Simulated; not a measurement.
## Band-structure calculation, with input and output: Ti₂Co

System: Ti₂Co (Fd-3m, 6 atoms in the cell).
Method: DFT PBEsol, scalar-relativistic, plane waves, PAW, spin-polarised.

The structure derives from an entry of the Crystallography Open Database. Figures and captions count atoms from 1; the log counts them from 0 in places.

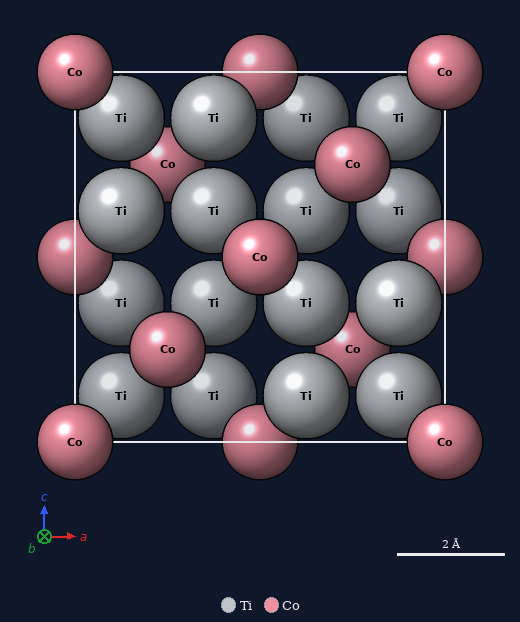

Figure 1. The structure as given in the input (spheres-only view of the cell 4 times as large as that of the calculation, set on its symmetry axes, along the b axis). An atom can appear more than once, as a periodic image.

Key numbers:

```json
{"quantity": "outcome", "value": "converged"}
{"quantity": "space group (tolerance 0.01 Å)", "value": "Fd-3m (227)"}
{"quantity": "electrons treated", "value": "82"}
{"quantity": "free energy", "value": "−20079.0025 eV"}
{"quantity": "Fermi energy", "value": "15.125 eV"}
{"quantity": "gap on the k-point mesh", "value": "none (metallic)"}
{"quantity": "net moment of the cell", "value": "1.86 μB"}
{"quantity": "integrated absolute moment", "value": "2.63 μB"}
{"quantity": "pressure", "value": "0.00 GPa"}
{"quantity": "largest force (length of the vector)", "value": "under 0.001 eV/Å"}
{"quantity": "hardware", "value": "2 threads of Arm Neoverse V2, 24 GiB of memory available, shared host"}
{"quantity": "wall time", "value": "62 s (CPU time 2 min)"}
{"quantity": "peak memory", "value": "0.73 GiB"}
```

Remarks:

The program warns: the state was not tested for a lower one.

The input:
```yaml
crystal:
  lattice:
    - [0.0, 3.4895129944, 3.4895129944]
    - [3.4895129944, 0.0, 3.4895129944]
    - [3.4895129944, 3.4895129944, 0.0]
  atoms:
    - { symbol: Ti, position: [0.625, 0.625, 0.625] }
    - { symbol: Ti, position: [0.125, 0.625, 0.625] }
    - { symbol: Ti, position: [0.625, 0.625, 0.125] }
    - { symbol: Ti, position: [0.625, 0.125, 0.625] }
    - { symbol: Co, position: [0.0, 0.0, 0.0], spin: 1.11 }
    - { symbol: Co, position: [0.25, 0.25, 0.25], spin: 1.11 }
basis:
  ecutwfc: 420
kpoints:
  mp_grid: { grid: [10, 10, 10] }
  band_path:
    path:
      - [[0.0, 0.0, 0.0], [0.5, 0.0, 0.5], [0.625, 0.25, 0.625]]
      - [[0.375, 0.375, 0.75], [0.0, 0.0, 0.0], [0.5, 0.5, 0.5], [0.5, 0.25, 0.75], [0.5, 0.0, 0.5]]
    npoints: 14
hamiltonian:
  xc: pbesol
scf:
  occupations: { method: gaussian, width: 0.1 }
  n_extra_bands: 15
output:
  forces: true
  stress: true
  eigenvalues: true
  populations: true
  dos: { projected: true, de: 0.02, nscf_kmesh: { grid: [15, 15, 15] } }
  bader: true
  write_density: true
  write_potential: true
  elf: true
  volumetric_format: npy
magnetization:
  spin_polarized: true
checkpoint:
  read: start.run
  write: ck
  compress: false
  write_wavefunctions: false
  write_every: 100000
```

Launch command:
```bash
dft run input.yaml --threads 2 --pin off --max-ram 5120MiB --backend cpu --events-out ev --progress --plain --runs-dir out
```

Output:
```
Warning: checkpoint.read: spin seed differs: saved 1feb312a3cab…, current 19ab6ca8365e…; the loaded state replaces the seed-built initial guess (but the starting_ns of a DFT+U solve that opens without the state's occupation matrices), so the run may converge into the producing seed's basin, or, where the symmetry group that follows from this deck's starting moments and starting_ns does not hold the saved magnetisation, lose that magnetisation at its first build. Where atoms have moved since the state was saved, this difference can also decide whether moments are moved with them. A self-consistent run of this deck without the state starts from its starting moments and, under a DFT+U term, its starting_ns
scf.n_extra_bands = 15 over 41 filled bands (N_el = 82.0): the run solves 56 bands
Engine: dft, aarch64-unknown-linux-gnu
Pseudopotentials: kind: paw
Pseudopotential: Ti, paw, valence charge 12, recommended cutoff 420 eV (normal), Ti.paw
Pseudopotential: Co, paw, valence charge 17, recommended cutoff 420 eV (normal), Co.paw
Functional definition: PBEsol
  exchange = pbesol_x
  correlation = pbesol_c
Crystal: 6 atoms, lattice volume = 84.982 Å³
Basis set: ecut = 420 eV, 1687 PW (Γ), exchange–correlation on 72×72×72 points (8 copies of the dense FFT grid, shifted against one another)
Bands: 56, of which v1, the nominal top of the filled ones, is band 41 counted from 1 (40 counted from 0)
Symmetry: 48 space group operations
Space group: Fd-3m (ITA 227), of the structure as read, at distance tolerance 4.4e-5 Å
Magnetic group: BNS 227.128 (UNI 1630), of the structure as read, at distance tolerance 4.4e-5 Å
k-points: 47 of 1000
Non-local potential: Ti, projectors of the file, l = 0: 3, l = 1: 2, l = 2: 3, l = 3: 1
Non-local potential: Co, projectors of the file, l = 0: 3, l = 1: 2, l = 2: 3, l = 3: 1
PAW form: soft (Blöchl's): semilocal exchange-correlation on the pseudo side does not see the compensation charge
PAW frozen core: Ti, regenerated for the run's functional, and the local potential with it (the file was generated under x = pbe(κ = 0.804, μ = 0.2195149727645171), c = pbe(β = 0.06672455060314922))
PAW frozen core: Co, regenerated for the run's functional, and the local potential with it (the file was generated under x = pbe(κ = 0.804, μ = 0.2195149727645171), c = pbe(β = 0.06672455060314922))
PAW one-centre angular grid: Ti, 590 points (default); XC on 64 Gauss nodes
PAW one-centre angular grid: Co, 590 points (default); XC on 64 Gauss nodes
Initial density: read from a saved state, or passed on in memory by an earlier SCF of this step, an earlier step, the calling program or the single point that the run made first
Stability of the state it starts from, as read at its close in the collinear treatment: not read negative (Ritz values of 1 − χ₀K, real part plus size of imaginary part, from 0.29 to 1.0, by its mixing steps under the symmetry group of the SCF that read it); its run was given moments
Starting moments: Σ|m| = 2.22 μB on 2 of 6 sites; this step starts from the density that it was given
Initial wavefunctions: pseudopotential atomic-orbital guess
Functional: x = pbesol(κ = 0.804, μ = 0.12345679012345678), c = pbesol(β = 0.046)
iter 1 solved again at ethr=8.77e-8 eV; its pass at ethr=3.10e-3 eV (dr2=7.19e-5 eV) is discarded
SCF iter   1: F=—  HF=-20079.002457 eV  |F-HF|=—  |Δ(HF+E_count)|=         —  Δρ=8.24e-7 (↑6.22e-7 ↓8.24e-7)  dr2=1.54e-9  dr2_m=1.72e-11  M=1.865 μB ∫|m|=2.583 μB  β_m=0.30  ethr=8.77e-8  ⟨swp⟩=3.1  Hψ=29040  notcnv=0
eigensolver tolerance schedule: the retry pair's looser diagonalisation over-reported the residual by 46657.14 of it (diagonalisation noise at an unbounded share of the residual, at the tolerance the schedule requests for it); recorded, not acted on — ethr = c·dr2/N_el stays at c = 1.0e-1
preconditioner: auto → Kerker (q_TF=auto, 2.712 Å⁻¹)  [metal: Δε(μ)=0.001 eV  Ē_g=4.060 eV  σ=0.100 eV  W_gap=0.00  n_scr=26 (ndim 8)  ℏωp=23.5 eV  f_vac=0.000  D(μ)=10.77/eV (n_scr^D=168)]
spin=Collinear: Kerker preconditioning applied to the charge; magnetization (m = ρ↑ − ρ↓) channel mixes plain (no charge-response kernel on spin).
SCF iter   2: F=-20079.002457 eV  HF=-20079.002457 eV  |F-HF|=1.99e-8  |Δ(HF+E_count)|=   4.00e-8  Δρ=3.79e-6 (↑1.34e-6 ↓3.79e-6)  dr2=2.16e-8  dr2_m=1.24e-9  M=1.865 μB ∫|m|=2.583 μB  ethr=1.88e-12  ⟨swp⟩=10.2  Hψ=31478  notcnv=0
SCF 1 converged in 2 iterations: F = -20079.002457 eV  dr2 = 2.16e-8
  greatest PAW one-centre occupation: 1.001 electrons in one spin orbital (limit 2), on the Co atom at site 5 (counted from 0), in its partial waves of l = 1
NSCF: frozen V_eff on 86 k-points
NSCF: frozen V_eff on 120 k-points
SCF converged after 2 iterations
Magnetization: 1.8648 μB (41.9324 up, 40.0676 down)
Absolute magnetization: 2.6265 μB (∫|ρ↑−ρ↓|, with the PAW one-centre terms)
Spin contamination: 0.2336 ħ² per cell (⟨S²⟩ above its minimum at these occupations)
Per-site moments (μB) at R_I (Å): [(0.012962729611819244, 1.0178265493187613), (0.012962729611819185, 1.0178265493187613), (0.012962729611819207, 1.0178265493187613), (0.012962729611818904, 1.0178265493187613), (1.0123126036248589, 1.1935074219228539), (1.0123126036248586, 1.193507421922854)]
Free energy (F): -20079.002457 eV
Harris-Foulkes:  -20079.002457 eV  (|F-HF|=1.99e-8)
Internal energy: -20078.948623 eV  (E = F + TS)
E sigma→0 (E₀):  -20078.975540 eV
Entropy (-TS):   -0.053834 eV (-8.972 meV/atom)
Fermi energy:    15.124969 eV
--- Per-component energies (eV) ---
  E_band       = -1103.693587
  E_kinetic    = 2012.439685
  E_local      = -9489.453253  (includes V_loc(G=0)·N_el)
  E_nonlocal   = 953.565819
  E_hartree    = 3989.847188
  E_xc         = -704.855674
  E_vxc        = -898.503870  (∫ρ·V_xc dr)
  E_paw        = -7058.608247  (= ΣΔE_a)
  E_vpaw       = -1661.447623  (= ΣTr[D̂ρ^β])
  E_aug_tail   = 0.000529  (compensation charges beyond the density's cutoff)
  E_ewald      = -9782.819046
  E_core_change = 0.934376  (= ΣΔE_core)
  E_smearing   = -0.053834  (= −TS)
  E_closure    = -0.000000  (closes the sum)
  Σ components = -20079.002457   (vs F -20079.002457, Δ=0.00e0)
--- Forces (eV/Å), atoms counted from 1 ---
  atom   1  Ti     0.00000000    -0.00000000    -0.00000000
  atom   2  Ti     0.00000000    -0.00000000    -0.00000000
  atom   3  Ti     0.00000000    -0.00000000     0.00000000
  atom   4  Ti     0.00000000    -0.00000000     0.00000000
  atom   5  Co     0.00000000    -0.00000000     0.00000000
  atom   6  Co     0.00000000     0.00000000     0.00000000
  max |Σ_I F_I| component: 4.63e-18 eV/Å
--- Stress (GPa, compression-positive) ---
       -0.000011       0.000000       0.000000
       -0.000000      -0.000011      -0.000000
        0.000000      -0.000000      -0.000011
  P = ⅓ Tr σ = -0.0000 GPa (-0.000 kbar)
--- Band table (eV; the first three rows and the last of 94) ---
  k-point 0 ↑: bands = ["-79.7634", "-79.7612", "-43.1527", "-43.1527", "-43.1527", "-43.1428", "-43.1428", "-43.1428", "-40.9649", "-40.4582", "-40.4582", "-40.4582", "-18.7316", "-17.6444", "-17.6444", "-17.6444", "-17.3015", "-17.3015", "-16.4916", "-16.4916", "-16.4916", "-16.2784", "-16.2784", "-16.2784", "8.7496", "11.1366", "12.5301", "12.5301", "12.5301", "13.0877", "13.0877", "13.0877", "13.2501", "13.2501", "13.5517", "13.5517", "13.5517", "13.8179", "13.8179", "14.7993", "14.7993", "14.7993", "14.9694", "14.9694", "18.6476", "18.7135", "18.7135", "18.7135", "18.9632", "18.9632", "18.9632", "19.0121", "19.0121", "19.0121", "19.1326", "19.1326"]
  k-point 1 ↑: bands = ["-79.7634", "-79.7613", "-43.1527", "-43.1527", "-43.1526", "-43.1429", "-43.1427", "-43.1427", "-40.9559", "-40.4679", "-40.4583", "-40.4583", "-18.6967", "-17.6361", "-17.6282", "-17.6282", "-17.2940", "-17.2940", "-16.5115", "-16.5115", "-16.4916", "-16.3307", "-16.2853", "-16.2853", "8.8597", "11.2248", "12.5453", "12.5453", "12.5592", "12.8914", "13.1046", "13.1046", "13.2773", "13.2773", "13.5934", "13.5934", "13.6432", "13.8317", "13.8317", "14.7717", "14.8229", "14.8229", "14.9941", "14.9941", "18.2620", "18.3980", "18.3980", "18.5990", "18.6994", "18.7115", "18.7115", "18.9728", "18.9728", "19.3435", "19.5570", "19.5570"]
  k-point 2 ↑: bands = ["-79.7632", "-79.7614", "-43.1529", "-43.1529", "-43.1525", "-43.1432", "-43.1425", "-43.1425", "-40.9307", "-40.4952", "-40.4584", "-40.4584", "-18.6008", "-17.6068", "-17.5864", "-17.5864", "-17.2672", "-17.2672", "-16.5745", "-16.5745", "-16.4915", "-16.4793", "-16.2992", "-16.2992", "9.1816", "11.4532", "12.5115", "12.5868", "12.5868", "12.6748", "13.1535", "13.1535", "13.3026", "13.3026", "13.7053", "13.7387", "13.7387", "13.8831", "13.8831", "14.6981", "14.8340", "14.8340", "15.1446", "15.1446", "17.4259", "17.7574", "17.7574", "18.0613", "18.5670", "18.5670", "18.6628", "18.9476", "18.9476", "19.6993", "19.6993", "19.7817"]
  k-point 46 ↓: bands = ["-78.5862", "-78.5862", "-42.0051", "-42.0051", "-41.9977", "-41.9977", "-41.9906", "-41.9906", "-40.7017", "-40.7017", "-40.4456", "-40.4456", "-17.7915", "-17.7915", "-17.3357", "-17.3357", "-17.0472", "-17.0472", "-17.0201", "-17.0201", "-16.7026", "-16.7026", "-16.4173", "-16.4173", "11.7076", "11.7076", "12.6026", "12.6026", "13.6789", "13.6789", "13.7086", "13.7086", "14.1092", "14.1092", "14.2291", "14.2291", "14.5011", "14.5011", "14.9578", "14.9578", "15.1008", "15.1008", "15.9880", "15.9880", "16.3320", "16.3320", "16.8182", "16.8182", "17.4797", "17.4797", "17.7819", "17.7819", "18.7520", "18.7520", "19.3787", "19.3787"]
--- Löwdin populations: 6 sites ---
  site symbol       q [e]    m [muB]
     0     Ti     11.9548    -0.0212
     1     Ti     11.9548    -0.0212
     2     Ti     11.9548    -0.0212
     3     Ti     11.9548    -0.0212
     4     Co     16.6737     1.0171
     5     Co     16.6737     1.0171
  spilling = 0.010166 (of n_electrons = 82.000000)
--- Bader charges: 6 sites ---
  site symbol  charge [e]  shift [e]    m [muB]
     0     Ti      0.4555     0.0003    -0.0138
     1     Ti      0.4555     0.0003    -0.0138
     2     Ti      0.4555     0.0003    -0.0138
     3     Ti      0.4555     0.0003    -0.0138
     4     Co     -0.9109     0.0006     0.9599
     5     Co     -0.9109     0.0006     0.9599
  estimated error of the sums over rays = 4.9e-4 e
```

File populations.tsv:
```
# site	symbol	l	j	q_up	q_dn
# orbitals = lowdin
# n_electrons = 82.000000
# spilling = 0.010166
0	Ti	0_3S	-	0.941196	0.940424
0	Ti	0_4S	-	0.435407	0.451903
0	Ti	1_3P	-	2.981205	2.981762
0	Ti	2_3D	-	1.608957	1.613900
1	Ti	0_3S	-	0.941196	0.940424
1	Ti	0_4S	-	0.435407	0.451903
1	Ti	1_3P	-	2.981205	2.981762
1	Ti	2_3D	-	1.608957	1.613900
2	Ti	0_3S	-	0.941196	0.940424
2	Ti	0_4S	-	0.435407	0.451903
2	Ti	1_3P	-	2.981205	2.981762
2	Ti	2_3D	-	1.608957	1.613900
3	Ti	0_3S	-	0.941196	0.940424
3	Ti	0_4S	-	0.435407	0.451903
3	Ti	1_3P	-	2.981205	2.981762
3	Ti	2_3D	-	1.608957	1.613900
4	Co	0_3S	-	0.993944	0.994174
4	Co	0_4S	-	0.429608	0.424051
4	Co	1_3P	-	2.998542	2.998701
4	Co	2_3D	-	4.423317	3.411353
5	Co	0_3S	-	0.993944	0.994174
5	Co	0_4S	-	0.429608	0.424051
5	Co	1_3P	-	2.998542	2.998701
5	Co	2_3D	-	4.423317	3.411353
```

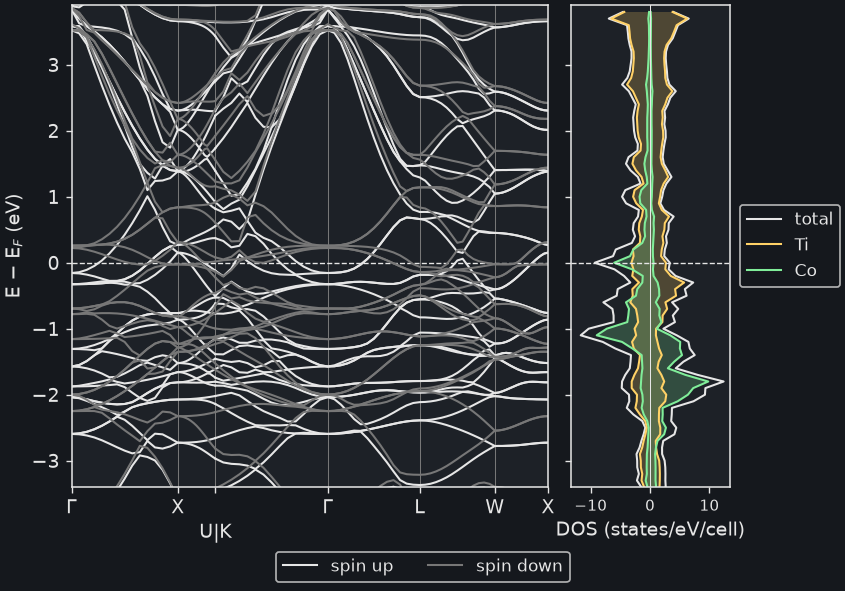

Figure 2. Band structure along Γ–X–U|K–Γ–L–W–X and density of states (projected on Löwdin-orthogonalised atomic shells), with energies from the Fermi level. Bands cross the Fermi level: a metal at this level of theory.

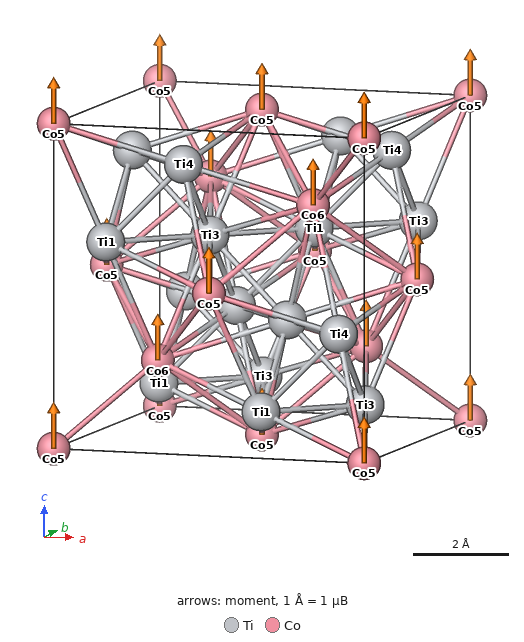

Figure 3. Magnetic moments of the sites as orange arrows (ball-and-stick view of the cell 4 times as large as that of the calculation, set on its symmetry axes, seen slightly off an axis; atoms are numbered from 1 in the order of the input); small moments hardly show. The run is collinear, so the axis drawn is arbitrary. Site moments: Co5, Co6 (1.01 μB). They are counted near the atoms and needn't add up to the moment of the cell.

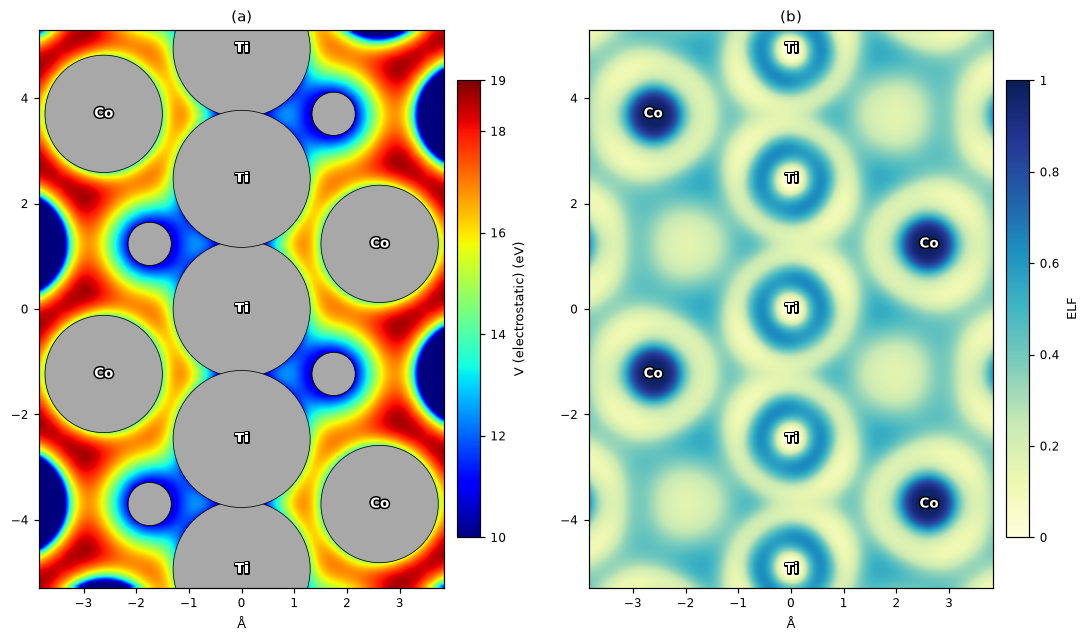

Figure 4. (a) electrostatic potential energy of an electron; (b) electron localisation function on the (101) plane of the conventional cell. Grey discs, where drawn, cover atomic cores. Ti–Ti (2.47 Å): the ELF is about 0.15 at the midpoint (no shared electron pair). Ti–Co (2.89 Å): the ELF is about 0.35 at the midpoint; no localised pair between them. 5. The strong features right at Ti and Co lie inside the PAW spheres (semicore, d or f shells) and say nothing about bonding. Outside the cores the potential energy rises away from the atoms and is highest about 1.6 Å from the nearest atoms; outside the discs it spans about 8 eV, and its zero is arbitrary. The fields are those of the smooth PAW valence density.

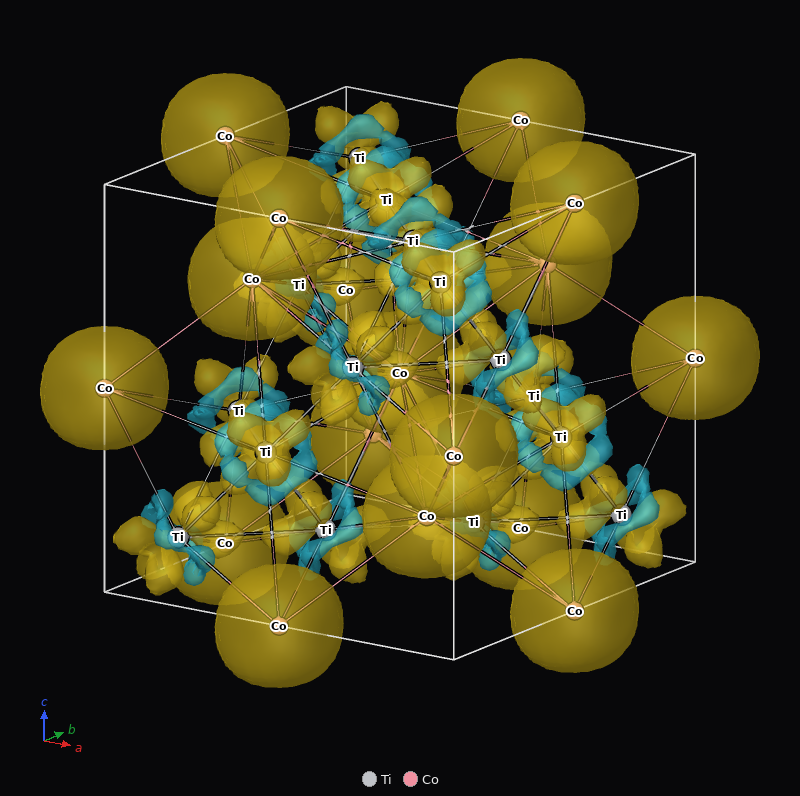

Figure 5. Isosurfaces of the magnetisation density (up minus down) at +0.015 (yellow) and −0.015 e/Å³ (cyan), seen at an oblique angle. Sticks mark near contacts. The outline is the cell set on symmetry axes. The cell of the calculation (6 atoms) carries 1.9 μB net.
